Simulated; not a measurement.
# ZrVF6: magnetic orders on one cell, part 2 of 2

Aim: on the cell as deposited in COD of ZrVF6, held fixed, start PBE+U from several patterns of moments and compare where they end.

PBE+U, plane waves, PAW, collinear spin, no spin-orbit coupling. The steps go on from the part before.

### 3 Start: signs +−

input.yaml

```yaml
crystal:
  lattice:
    - [0.0, 8.121, 8.121]
    - [4.0605, 0.0, 4.0605]
    - [4.0605, 4.0605, 0.0]
  atoms:
    - { symbol: Zr, position: [0.0, 0.0, 0.0] }
    - { symbol: V, position: [0.25, 0.5, 0.5], spin: 2.0 }
    - { symbol: F, position: [0.122875, 0.75425, 0.24575] }
    - { symbol: F, position: [0.122875, 0.75425, 0.75425] }
    - { symbol: F, position: [0.377125, 0.24575, 0.75425] }
    - { symbol: F, position: [0.377125, 0.24575, 0.24575] }
    - { symbol: F, position: [0.122875, 0.24575, 0.75425] }
    - { symbol: F, position: [0.377125, 0.75425, 0.24575] }
    - { symbol: Zr, position: [0.5, 0.0, 0.0] }
    - { symbol: V, position: [0.75, 0.5, 0.5], spin: -2.0 }
    - { symbol: F, position: [0.622875, 0.75425, 0.24575] }
    - { symbol: F, position: [0.622875, 0.75425, 0.75425] }
    - { symbol: F, position: [0.877125, 0.24575, 0.75425] }
    - { symbol: F, position: [0.877125, 0.24575, 0.24575] }
    - { symbol: F, position: [0.622875, 0.24575, 0.75425] }
    - { symbol: F, position: [0.877125, 0.75425, 0.24575] }
  symmetry: { tolerance: 0.0003 }
hamiltonian:
  xc: pbe
  pseudopotentials: { kind: paw }
  hubbard: { sites: [{ species: V, l: d, u_eff: 3.1 }] }
basis:
  ecutwfc: 420
magnetization:
  spin_polarized: true
scf:
  occupations: { method: fermi_dirac, width: 0.05 }
kpoints:
  mp_grid: { grid: [3, 6, 6], shift: [0, 0, 0] }
output:
  forces: true
  stress: true
  eigenvalues: true
```

Started as:

```
$ dft run input.yaml --threads 2 --pin off --max-ram 5120MiB --backend cpu --events-out ev --progress --plain --runs-dir out
```

Log:

```text
Zr: projections on atomic orbitals take those of the free atom [Ar 3d10] 4s2 4p6 4d2 5s2, of charge +0.00 (hamiltonian.pseudopotentials.projection_atoms); the dataset's partial waves leave at most 4.4e-6 of an orbital's norm unspanned inside its sphere
V: projections on atomic orbitals take those of the free atom [Ne] 3s2 3p6 3d3 4s2, of charge +0.00 (hamiltonian.pseudopotentials.projection_atoms); the dataset's partial waves leave at most 5.8e-7 of an orbital's norm unspanned inside its sphere
F: projections on atomic orbitals take those of the free atom [He] 2s2 2p5, of charge +0.00 (hamiltonian.pseudopotentials.projection_atoms); the dataset's partial waves leave at most 1.6e-8 of an orbital's norm unspanned inside its sphere
[... 10 set-up lines as earlier in the session ...]
Crystal: 16 atoms, lattice volume = 267.793 Å³
Basis set: ecut = 420 eV, 5293 PW (Γ), exchange–correlation on 160×80×80 points (8 copies of the dense FFT grid, shifted against one another)
Bands: 85, of which v1, the nominal top of the filled ones, is band 67 counted from 1 (66 counted from 0)
Symmetry: 12 space group operations
Space group: R-3m (ITA 166), of the structure as read, at distance tolerance 1.9e-3 Å
Magnetic group: BNS 166.102 (UNI 1332), of the structure as read, at distance tolerance 1.9e-3 Å
k-points: 16 of 108
[... 8 set-up lines as earlier in the session ...]
Starting moments: Σ|m| = 4 μB on 2 of 16 sites
Starting magnetic order: antiferromagnet; a translation exchanges its spin sublattices: spin-degenerate at every k-point
[... 2 set-up lines as earlier in the session ...]
SCF iter   1: F=—  HF=-23922.272425 eV  |F-HF|=—  |Δ(HF+E_count)|=         —  Δρ=9.17e-2 (↑9.17e-2 ↓9.17e-2)  dr2=8.65e1  dr2_m=2.99e0  M=0.000 μB ∫|m|=6.840 μB  β_m=1.00  ethr=3.10e-3  ⟨swp⟩=5.1  Hψ=4535  notcnv=0  defer=74
preconditioner: auto → Resta (q_TF=auto, 2.431 Å⁻¹)  ε∞=5.4  [insulator: Δε(μ)=0.691 eV  Ē_g=10.961 eV  σ=0.050 eV  W_gap=1.00  n_scr=60 (ndim 8)  ℏωp=22.9 eV  f_vac=0.214  D(μ)=0.03/eV (n_scr^D=0)  ε∞_Penn≈5.4]
spin=Collinear: Resta preconditioning applied to the charge; magnetization (m = ρ↑ − ρ↓) channel mixes plain (no charge-response kernel on spin).
SCF iter   2: F=—  HF=-23909.570249 eV  |F-HF|=—  |Δ(HF+E_count)|=    1.27e1  Δρ=2.38e-2 (↑2.38e-2 ↓2.38e-2)  dr2=6.41e0  dr2_m=2.23e-1  M=0.000 μB ∫|m|=6.268 μB  β_m=1.00  ethr=3.10e-3  ⟨swp⟩=3.1  Hψ=3026  notcnv=0  defer=116
SCF iter   3: F=—  HF=-23909.900065 eV  |F-HF|=—  |Δ(HF+E_count)|=   3.30e-1  Δρ=1.48e-2 (↑1.48e-2 ↓1.48e-2)  dr2=2.83e0  dr2_m=3.40e-2  M=0.000 μB ∫|m|=6.166 μB  β_m=1.00  ethr=3.10e-3  ⟨swp⟩=2.0  Hψ=1744  notcnv=0  defer=160
SCF iter   4: F=—  HF=-23909.783051 eV  |F-HF|=—  |Δ(HF+E_count)|=   1.17e-1  Δρ=6.90e-3 (↑6.90e-3 ↓6.90e-3)  dr2=3.11e-1  dr2_m=2.31e-2  M=0.000 μB ∫|m|=6.072 μB  β_m=0.30  ethr=2.11e-3  ⟨swp⟩=3.0  Hψ=2904  notcnv=0  defer=149
Mixer restart at iter 4: flushing history
spin-set hold released at iteration 4 (site moments contracting): the magnetisation degrees of freedom join the quasi-Newton model from the next iteration; the mixer history was flushed
SCF iter   5: F=—  HF=-23910.142887 eV  |F-HF|=—  |Δ(HF+E_count)|=   3.60e-1  Δρ=4.46e-3 (↑4.46e-3 ↓4.46e-3)  dr2=1.81e-1  dr2_m=7.82e-3  M=0.000 μB ∫|m|=6.076 μB  β_m=0.65  ethr=2.32e-4  ⟨swp⟩=2.2  Hψ=1775  notcnv=0  defer=143
SCF iter   6: F=—  HF=-23910.542651 eV  |F-HF|=—  |Δ(HF+E_count)|=   4.00e-1  Δρ=1.38e-3 (↑1.38e-3 ↓1.38e-3)  dr2=2.86e-2  dr2_m=4.14e-4  M=0.000 μB ∫|m|=6.056 μB  β_m=0.66  ethr=1.35e-4  ⟨swp⟩=3.8  Hψ=2378  notcnv=0  defer=144
SCF iter   7: F=—  HF=-23910.552664 eV  |F-HF|=—  |Δ(HF+E_count)|=   1.00e-2  Δρ=5.40e-4 (↑5.40e-4 ↓5.40e-4)  dr2=9.46e-3  dr2_m=2.12e-5  M=0.000 μB ∫|m|=6.056 μB  β_m=0.83  ethr=2.14e-5  ⟨swp⟩=2.0  Hψ=1692  notcnv=0  defer=166
SCF iter   8: F=—  HF=-23910.562912 eV  |F-HF|=—  |Δ(HF+E_count)|=   1.02e-2  Δρ=4.86e-4 (↑4.86e-4 ↓4.86e-4)  dr2=1.68e-3  dr2_m=2.21e-5  M=0.000 μB ∫|m|=6.054 μB  β_m=0.70  ethr=7.06e-6  ⟨swp⟩=2.0  Hψ=1831  notcnv=0  defer=166
SCF iter   9: F=—  HF=-23910.562848 eV  |F-HF|=—  |Δ(HF+E_count)|=   6.36e-5  Δρ=9.03e-5 (↑9.03e-5 ↓9.03e-5)  dr2=7.39e-5  dr2_m=3.71e-6  M=0.000 μB ∫|m|=6.053 μB  β_m=0.85  ethr=1.25e-6  ⟨swp⟩=2.2  Hψ=1888  notcnv=0  defer=166
SCF iter  10: F=—  HF=-23910.562884 eV  |F-HF|=—  |Δ(HF+E_count)|=   3.51e-5  Δρ=2.57e-5 (↑2.57e-5 ↓2.57e-5)  dr2=6.04e-6  dr2_m=3.74e-7  M=0.000 μB ∫|m|=6.053 μB  β_m=0.93  ethr=5.51e-8  ⟨swp⟩=2.0  Hψ=1853  notcnv=0  defer=166
SCF iter  11: F=—  HF=-23910.562866 eV  |F-HF|=—  |Δ(HF+E_count)|=   1.77e-5  Δρ=6.66e-6 (↑6.66e-6 ↓6.66e-6)  dr2=6.40e-7  dr2_m=5.70e-9  M=0.000 μB ∫|m|=6.053 μB  β_m=0.96  ethr=4.51e-9  ⟨swp⟩=2.0  Hψ=1722  notcnv=0  defer=166
iter 12 met the thresholds in force, and the SCF goes on: an eigenvalue changes by 0.66 meV, over its tolerance of 0.50 meV (output.eigenvalues, Limitations)
SCF iter  12: F=-23910.562864 eV  HF=-23910.562864 eV  |F-HF|=5.00e-8  |Δ(HF+E_count)|=   1.75e-6  Δρ=2.72e-6 (↑2.72e-6 ↓2.72e-6)  dr2=4.60e-8  dr2_m=4.51e-9  M=0.000 μB ∫|m|=6.053 μB  β_m=0.98  ethr=7.46e-11  ⟨swp⟩=11.3  Hψ=6126  notcnv=0
SCF iter  13: F=-23910.562864 eV  HF=-23910.562864 eV  |F-HF|=4.95e-10  |Δ(HF+E_count)|=   2.85e-8  Δρ=2.39e-7 (↑2.39e-7 ↓2.39e-7)  dr2=6.45e-10  dr2_m=1.86e-11  M=0.000 μB ∫|m|=6.053 μB  ethr=3.43e-11  ⟨swp⟩=2.0  Hψ=4167  notcnv=0
SCF 1 converged in 13 iterations: F = -23910.562864 eV  dr2 = 6.45e-10
SCF converged after 13 iterations
an eigenvalue changed by more than its tolerance at an iteration that met the thresholds in force, so the SCF went on 1 time: the last check found none over its tolerance
Magnetization: 0.0000 μB (67.0000 up, 67.0000 down)
Absolute magnetization: 6.0539 μB (∫|ρ↑−ρ↓|, with the PAW one-centre terms)
Spin contamination: 3.0043 ħ² per cell (⟨S²⟩ above its minimum at these occupations)
Per-site moments (μB) at R_I (Å): [(-2.6508606304087884e-17, 0.8232409968749999), (2.2363390308913385, 0.8517152531249998), (0.003878150076797787, 0.8232409968750001), (0.0038781500767978982, 0.8232409968750003), (0.003878150076797757, 0.8232409968750003), (0.003878150076797743, 0.8232409968750001), (0.003878150076797923, 0.8232409968750001), (0.0038781500767978323, 0.8232409968750003), (3.5727446858400105e-17, 0.8232409968749999), (-2.2363390308913385, 0.8517152531249998), (-0.0038781500767977846, 0.8232409968749999), (-0.003878150076797862, 0.8232409968750003), (-0.0038781500767978315, 0.8232409968749999), (-0.0038781500767977707, 0.8232409968750001), (-0.0038781500767979013, 0.8232409968749999), (-0.003878150076797853, 0.8232409968749999)]
Free energy (F): -23910.562864 eV
Harris-Foulkes:  -23910.562864 eV  (|F-HF|=4.95e-10)
Internal energy: -23910.562864 eV  (E = F + TS)
E sigma→0 (E₀):  -23910.562864 eV
Fermi energy:    5.654338 eV
--- Per-component energies (eV) ---
  E_band       = -1641.908641
  E_kinetic    = 3817.712339
  E_local      = -14730.209855  (includes V_loc(G=0)·N_el)
  E_nonlocal   = 955.450916
  E_hartree    = 5808.111512
  E_xc         = -1538.180500
  E_vxc        = -1934.165788  (∫ρ·V_xc dr)
  E_hubbard    = 1.478428  (on-site DFT+U / exact-exchange correction)
  E_vhub       = -7.716933  (the Hubbard potential's part of the band-sum identity)
  E_paw        = -10547.997669  (= ΣΔE_a)
  E_vpaw       = -1359.228056  (= ΣTr[D̂ρ^β])
  E_aug_tail   = 0.025402  (compensation charges beyond the density's cutoff)
  E_ewald      = -7676.953436
  E_smearing   = -0.000000  (= −TS)
  E_closure    = 0.000000  (closes the sum)
  Σ components = -23910.562864   (vs F -23910.562864, Δ=0.00e0)
--- Forces (eV/Å), atoms counted from 1 ---
  atom   1  Zr     0.00000000    -0.00000000    -0.00000000
  atom   2  V      0.00000000    -0.00000000     0.00000000
  atom   3  F      0.00039229     0.27116479    -0.00039229
  atom   4  F     -0.27116479    -0.00039229    -0.00039229
  atom   5  F     -0.00039229    -0.27116479     0.00039229
  atom   6  F      0.27116479     0.00039229     0.00039229
  atom   7  F      0.00039229    -0.00039229     0.27116479
  atom   8  F     -0.00039229     0.00039229    -0.27116479
  atom   9  Zr    -0.00000000     0.00000000     0.00000000
  atom  10  V      0.00000000    -0.00000000     0.00000000
  atom  11  F      0.00039229     0.27116479    -0.00039229
  atom  12  F     -0.27116479    -0.00039229    -0.00039229
  atom  13  F     -0.00039229    -0.27116479     0.00039229
  atom  14  F      0.27116479     0.00039229     0.00039229
  atom  15  F      0.00039229    -0.00039229     0.27116479
  atom  16  F     -0.00039229     0.00039229    -0.27116479
  max |Σ_I F_I| component: 1.11e-16 eV/Å
--- Stress (GPa, compression-positive) ---
        4.820764       0.000664       0.000664
        0.000664       4.820764      -0.000664
        0.000664      -0.000664       4.820764
  P = ⅓ Tr σ = 4.8208 GPa (48.208 kbar)
--- Band table (eV; the first three rows and the last of 32) ---
  k-point 0 ↑: bands = ["-59.4541", "-56.7923", "-45.8069", "-45.8069", "-33.3855", "-33.3853", "-33.3853", "-30.7691", "-30.7688", "-30.7688", "-24.5110", "-24.4956", "-24.4956", "-24.4943", "-24.4942", "-24.4942", "-20.0667", "-19.8795", "-19.8795", "-19.8622", "-19.8622", "-19.8535", "-19.0995", "-18.8976", "-18.8976", "-18.8834", "-18.8834", "-18.8834", "-3.1854", "-3.1712", "-3.1712", "-3.0207", "-3.0207", "-2.5299", "-2.3796", "-2.3760", "-2.3760", "-2.2038", "-1.8634", "-1.8379", "-1.8379", "-1.6426", "-1.6426", "-1.6422", "-1.6416", "-1.6416", "-1.5328", "-1.3660", "-1.3660", "-0.6492", "-0.6492", "-0.6492", "-0.6357", "-0.6355", "-0.6355", "-0.5388", "-0.5388", "-0.4207", "-0.4114", "-0.4114", "-0.2940", "-0.0651", "-0.0651", "-0.0651", "3.9008", "3.9100", "3.9100", "7.2675", "7.2776", "7.2794", "7.2794", "7.3437", "7.3437", "7.7251", "8.4058", "8.4058", "9.8425", "9.8425", "9.8539", "9.9211", "9.9713", "9.9756", "9.9756", "11.1028", "11.1028"]
[... 3 lines left out ...]
Occupation matrices written to <dir>
```

Wall time 15 s (2 threads of Intel Xeon 6975P-C (Granite Rapids), shared host); peak memory 1.2 GiB.

### 4 Start: no spin

input.yaml, as its differences from that of step 3:

```diff
@@ -7,3 +7,3 @@
     - { symbol: Zr, position: [0.0, 0.0, 0.0] }
-    - { symbol: V, position: [0.25, 0.5, 0.5], spin: 2.0 }
+    - { symbol: V, position: [0.25, 0.5, 0.5] }
     - { symbol: F, position: [0.122875, 0.75425, 0.24575] }
@@ -15,3 +15,3 @@
     - { symbol: Zr, position: [0.5, 0.0, 0.0] }
-    - { symbol: V, position: [0.75, 0.5, 0.5], spin: -2.0 }
+    - { symbol: V, position: [0.75, 0.5, 0.5] }
     - { symbol: F, position: [0.622875, 0.75425, 0.24575] }
@@ -30,3 +30,3 @@
 magnetization:
-  spin_polarized: true
+  spin_polarized: false
 scf:
```

Started as:

```
$ dft run input.yaml --threads 2 --pin off --max-ram 5120MiB --backend cpu --events-out ev --progress --plain --runs-dir out
```

Log:

```text
Zr: projections on atomic orbitals take those of the free atom [Ar 3d10] 4s2 4p6 4d2 5s2, of charge +0.00 (hamiltonian.pseudopotentials.projection_atoms); the dataset's partial waves leave at most 4.4e-6 of an orbital's norm unspanned inside its sphere
V: projections on atomic orbitals take those of the free atom [Ne] 3s2 3p6 3d3 4s2, of charge +0.00 (hamiltonian.pseudopotentials.projection_atoms); the dataset's partial waves leave at most 5.8e-7 of an orbital's norm unspanned inside its sphere
F: projections on atomic orbitals take those of the free atom [He] 2s2 2p5, of charge +0.00 (hamiltonian.pseudopotentials.projection_atoms); the dataset's partial waves leave at most 1.6e-8 of an orbital's norm unspanned inside its sphere
[... 10 set-up lines as earlier in the session ...]
Crystal: 16 atoms, lattice volume = 267.793 Å³
Basis set: ecut = 420 eV, 5293 PW (Γ), exchange–correlation on 160×80×80 points (8 copies of the dense FFT grid, shifted against one another)
Bands: 83, of which v1, the nominal top of the filled ones, is band 67 counted from 1 (66 counted from 0)
[... 2 set-up lines as earlier in the session ...]
k-points: 16 of 108
[... 7 set-up lines as earlier in the session ...]
Initial density: superposition of atomic densities (chi_scale 0.1, normalization cell, long waves of neutral atoms under a Hubbard term (reshape's long-wave potential 0.01 eV rms, cloud 2.32 Å wide))
[... 2 set-up lines as earlier in the session ...]
SCF iter   1: F=—  HF=-23918.574371 eV  |F-HF|=—  |Δ(HF+E_count)|=         —  Δρ=1.97e-1  dr2=1.23e2  ethr=3.10e-3  ⟨swp⟩=5.4  Hψ=4497  notcnv=0  defer=24
preconditioner: auto → LDOS  [metal: Δε(μ)=0.004 eV  Ē_g=10.120 eV  σ=0.050 eV  W_gap=0.02  n_scr=60 (ndim 8)  ℏωp=22.9 eV  f_vac=0.214  D(μ)=26.69/eV (n_scr^D=336)  β→1.0]
SCF iter   2: F=—  HF=-23906.404256 eV  |F-HF|=—  |Δ(HF+E_count)|=    1.22e1  Δρ=1.35e-1  dr2=7.69e1  ethr=3.10e-3  ⟨swp⟩=4.0  Hψ=3488  notcnv=0  defer=33
SCF iter   3: F=—  HF=-23902.654356 eV  |F-HF|=—  |Δ(HF+E_count)|=    3.75e0  Δρ=1.31e-1  dr2=6.54e1  ethr=3.10e-3  ⟨swp⟩=3.0  Hψ=2665  notcnv=0  defer=33
SCF iter   4: F=—  HF=-23897.876012 eV  |F-HF|=—  |Δ(HF+E_count)|=    4.78e0  Δρ=9.16e-2  dr2=9.52e0  ethr=3.10e-3  ⟨swp⟩=3.0  Hψ=2668  notcnv=0  defer=40
SCF iter   5: F=—  HF=-23902.286906 eV  |F-HF|=—  |Δ(HF+E_count)|=    4.41e0  Δρ=6.86e-2  dr2=5.33e0  ethr=3.10e-3  ⟨swp⟩=2.0  Hψ=2723  notcnv=0  defer=141
SCF iter   6: F=—  HF=-23902.147149 eV  |F-HF|=—  |Δ(HF+E_count)|=   1.40e-1  Δρ=6.29e-2  dr2=4.39e0  ethr=3.10e-3  ⟨swp⟩=2.1  Hψ=1673  notcnv=0  defer=72
SCF iter   7: F=—  HF=-23902.991618 eV  |F-HF|=—  |Δ(HF+E_count)|=   8.44e-1  Δρ=5.39e-2  dr2=3.45e0  ethr=3.10e-3  ⟨swp⟩=2.8  Hψ=1647  notcnv=0  defer=63
SCF iter   8: F=—  HF=-23903.017885 eV  |F-HF|=—  |Δ(HF+E_count)|=   2.63e-2  Δρ=3.27e-2  dr2=1.38e0  ethr=2.57e-3  ⟨swp⟩=2.2  Hψ=1685  notcnv=0  defer=33
SCF iter   9: F=—  HF=-23903.332535 eV  |F-HF|=—  |Δ(HF+E_count)|=   3.15e-1  Δρ=1.73e-2  dr2=3.36e-1  ethr=1.03e-3  ⟨swp⟩=2.0  Hψ=2091  notcnv=0  defer=40
SCF iter  10: F=—  HF=-23903.569552 eV  |F-HF|=—  |Δ(HF+E_count)|=   2.37e-1  Δρ=1.25e-2  dr2=1.06e-1  ethr=2.51e-4  ⟨swp⟩=3.1  Hψ=2720  notcnv=0  defer=59
[... 3 lines left out ...]
SCF iter  14: F=—  HF=-23903.969975 eV  |F-HF|=—  |Δ(HF+E_count)|=   9.34e-3  Δρ=8.91e-4  dr2=5.62e-4  ethr=1.04e-6  ⟨swp⟩=2.0  Hψ=2542  notcnv=0  defer=30
SCF iter  15: F=—  HF=-23903.972184 eV  |F-HF|=—  |Δ(HF+E_count)|=   2.21e-3  Δρ=4.54e-4  dr2=1.22e-4  ethr=4.20e-7  ⟨swp⟩=2.0  Hψ=2538  notcnv=0  defer=30
SCF iter  16: F=—  HF=-23903.972473 eV  |F-HF|=—  |Δ(HF+E_count)|=   2.89e-4  Δρ=2.93e-4  dr2=5.76e-5  ethr=9.07e-8  ⟨swp⟩=2.0  Hψ=2395  notcnv=0  defer=30
SCF iter  17: F=—  HF=-23903.972946 eV  |F-HF|=—  |Δ(HF+E_count)|=   4.72e-4  Δρ=1.55e-4  dr2=2.28e-5  ethr=4.30e-8  ⟨swp⟩=2.0  Hψ=2322  notcnv=0  defer=30
SCF iter  18: F=—  HF=-23903.972970 eV  |F-HF|=—  |Δ(HF+E_count)|=   2.44e-5  Δρ=9.56e-5  dr2=9.62e-6  ethr=1.70e-8  ⟨swp⟩=2.0  Hψ=1936  notcnv=0  defer=30
SCF iter  19: F=—  HF=-23903.972973 eV  |F-HF|=—  |Δ(HF+E_count)|=   2.91e-6  Δρ=5.81e-5  dr2=5.49e-6  ethr=7.18e-9  ⟨swp⟩=2.0  Hψ=2418  notcnv=0  defer=30
SCF iter  20: F=—  HF=-23903.972976 eV  |F-HF|=—  |Δ(HF+E_count)|=   2.91e-6  Δρ=4.48e-5  dr2=3.60e-6  ethr=4.10e-9  ⟨swp⟩=2.0  Hψ=1741  notcnv=0  defer=30
SCF iter  21: F=—  HF=-23903.972977 eV  |F-HF|=—  |Δ(HF+E_count)|=   1.44e-6  Δρ=3.03e-5  dr2=8.59e-7  ethr=2.69e-9  ⟨swp⟩=2.1  Hψ=1996  notcnv=0  defer=30
SCF iter  22: F=—  HF=-23903.972978 eV  |F-HF|=—  |Δ(HF+E_count)|=   4.22e-7  Δρ=1.80e-5  dr2=3.12e-7  ethr=6.41e-10  ⟨swp⟩=2.0  Hψ=2326  notcnv=0  defer=30
SCF iter  23: F=-23903.972978 eV  HF=-23903.972978 eV  |F-HF|=4.20e-7  |Δ(HF+E_count)|=   3.79e-7  Δρ=1.23e-5  dr2=9.25e-8  ethr=7.46e-11  ⟨swp⟩=9.6  Hψ=5136  notcnv=0
SCF 1 converged in 23 iterations: F = -23903.972978 eV  dr2 = 9.25e-8
SCF converged after 23 iterations
Free energy (F): -23903.972978 eV
Harris-Foulkes:  -23903.972978 eV  (|F-HF|=4.20e-7)
Internal energy: -23903.840694 eV  (E = F + TS)
E sigma→0 (E₀):  -23903.906836 eV
Entropy (-TS):   -0.132284 eV (-8.268 meV/atom)
Fermi energy:    6.306700 eV
--- Per-component energies (eV) ---
  E_band       = -1645.342986
  E_kinetic    = 3815.530790
  E_local      = -14710.435734  (includes V_loc(G=0)·N_el)
  E_nonlocal   = 950.996585
  E_hartree    = 5792.195497
  E_xc         = -1536.829933
  E_vxc        = -1932.429946  (∫ρ·V_xc dr)
  E_hubbard    = 3.686377  (on-site DFT+U / exact-exchange correction)
  E_vhub       = -3.219459  (the Hubbard potential's part of the band-sum identity)
  E_paw        = -10542.056241  (= ΣΔE_a)
  E_vpaw       = -1350.210144  (= ΣTr[D̂ρ^β])
  E_aug_tail   = 0.025402  (compensation charges beyond the density's cutoff)
  E_ewald      = -7676.953436
  E_smearing   = -0.132284  (= −TS)
  E_closure    = -0.000000  (closes the sum)
  Σ components = -23903.972978   (vs F -23903.972978, Δ=0.00e0)
--- Forces (eV/Å), atoms counted from 1 ---
  atom   1  Zr    -0.00000000    -0.00000000     0.00000000
  atom   2  V      0.00000000     0.00000000     0.00000000
  atom   3  F     -0.04058511     0.89289440     0.04058511
  atom   4  F     -0.89289440     0.04058511     0.04058511
  atom   5  F      0.04058511    -0.89289440    -0.04058511
  atom   6  F      0.89289440    -0.04058511    -0.04058511
  atom   7  F     -0.04058511     0.04058511     0.89289440
  atom   8  F      0.04058511    -0.04058511    -0.89289440
  atom   9  Zr    -0.00000000     0.00000000     0.00000000
  atom  10  V      0.00000000     0.00000000     0.00000000
  atom  11  F     -0.04058511     0.89289440     0.04058511
  atom  12  F     -0.89289440     0.04058511     0.04058511
  atom  13  F      0.04058511    -0.89289440    -0.04058511
  atom  14  F      0.89289440    -0.04058511    -0.04058511
  atom  15  F     -0.04058511     0.04058511     0.89289440
  atom  16  F      0.04058511    -0.04058511    -0.89289440
  max |Σ_I F_I| component: 3.47e-16 eV/Å
--- Stress (GPa, compression-positive) ---
        3.958027       0.210023       0.210023
        0.210023       3.958027      -0.210023
        0.210023      -0.210023       3.958027
  P = ⅓ Tr σ = 3.9580 GPa (39.580 kbar)
--- Band table (eV; the first three rows and the last of 16) ---
  k-point 0: bands = ["-59.1954", "-59.1954", "-45.4259", "-45.4259", "-33.5096", "-33.5096", "-33.5095", "-33.5095", "-32.2403", "-32.2402", "-24.2275", "-24.2079", "-24.1947", "-24.1947", "-24.1941", "-24.1941", "-20.0869", "-19.8984", "-19.8984", "-19.8886", "-19.8886", "-19.8685", "-19.0717", "-18.8673", "-18.8673", "-18.8601", "-18.8601", "-18.8526", "-3.2223", "-3.1955", "-3.1955", "-3.0319", "-3.0319", "-2.5164", "-2.3887", "-2.3248", "-2.3248", "-2.2474", "-1.8570", "-1.8334", "-1.8334", "-1.6905", "-1.6905", "-1.6896", "-1.6896", "-1.6272", "-1.6232", "-1.3727", "-1.3727", "-0.6801", "-0.6801", "-0.6754", "-0.6729", "-0.6336", "-0.6336", "-0.5397", "-0.5397", "-0.4539", "-0.4262", "-0.4262", "-0.3372", "-0.1040", "-0.0791", "-0.0791", "4.8421", "5.1834", "6.0576", "6.0576", "6.5164", "6.5164", "7.4885", "7.5666", "7.5666", "7.7209", "7.7864", "7.7881", "7.7881", "8.3089", "8.3089", "8.8280", "8.8280", "9.8801", "9.9079"]
[... 3 lines left out ...]
Occupation matrices written to <dir>
```

Run time: 15 s. Hardware: 2 threads of Intel Xeon 6975P-C (Granite Rapids), shared host; peak memory 0.99 GiB.

### 5 The orders side by side

The summary covers parts 1 to 2.

Signs and moments follow the atoms V2, V10; moments are those inside the atoms' spheres.

| start | moments at the end (μB) | net moment (μB/cell) | above the lowest (meV/atom) | gap on the mesh (eV) | pressure (GPa) |
| --- | --- | --- | --- | --- | --- |
| parallel | +2.24, +2.24 | 6.00 | 0.4 | 2.96 | 4.8 |
| signs +− | +2.24, -2.24 | 0.00 | 0.0 | 3.08 | 4.8 |
| no spin | none | 0.00 | 416.0 | 0.00 | 4.0 |

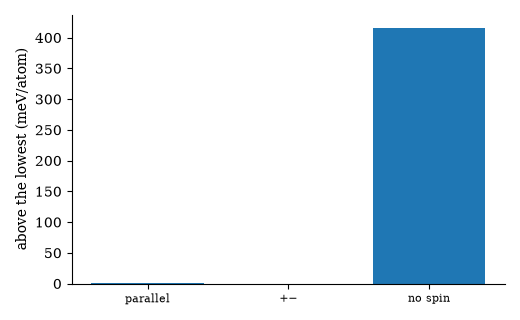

Energy of each end state above the lowest.

What this shows: The lowest end, reached from «signs +−», has moments +2.24, -2.24 μB; the next state with moments, from «parallel», lies 0.4 meV/atom higher, too little to settle the order. Letting moments form gains 416 meV/atom against the run without spin. A gap opens in «parallel», «signs +−» alone. The lowest state stands under 4.8 GPa at this fixed cell, so relaxing could change the energy differences. Only collinear patterns that fit this cell were tried.
